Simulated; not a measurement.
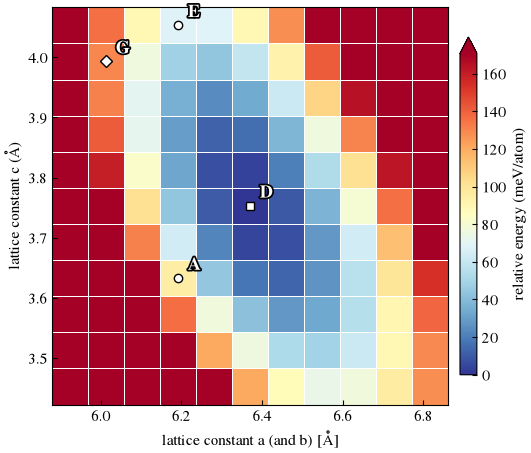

ZrPRu (P-62m, No. 189; 9 atoms in the cell). 
- The energy is mapped over the lattice constants a and c of the conventional cell.
- First axis: lattice constant a (and b). Second axis: lattice constant c.
- Nothing is relaxed (fractional coordinates fixed).
- Grid: 11 × 11 points.
- Points are written as (first, second).
- All energies are given in meV/atom relative to the lowest grid point.
- Theory: DFT LDA, scalar-relativistic, plane waves, PAW. Settings: cutoff 420 eV, k-mesh 9×9×10 in the order of the run's cell vectors, gaussian smearing 0.15 eV, no spin polarisation.

The picture shows one coloured cell a grid point, one colour for all values above the top of the scale, lettered points.

**Is E the lowest point of the computed grid?**

No. E lies 68 meV/atom above the lowest grid point, which is at (6.371 Å, 3.753 Å).

**What kind of point is each of A, D, G: minimum, saddle, maximum or slope?**

A: on a slope; D: minimum; G: on a slope. (In these two coordinates alone; a stationary point may lie a little off the grid point.)

**Rank the lettered points by energy, lowest first.**

D (0 meV/atom), E (68 meV/atom), A (95 meV/atom), G (130 meV/atom).

Cost: the run behind this (9 atoms in its input) took 13 min of wall time on 4 threads of Intel Xeon 6975P-C (Granite Rapids). The command was `dft run input.yaml --threads 4 --pin off --max-ram 8192MiB --backend cpu --events-out ev --progress --plain --runs-dir out`. The host was shared with other jobs. The program was a development build.
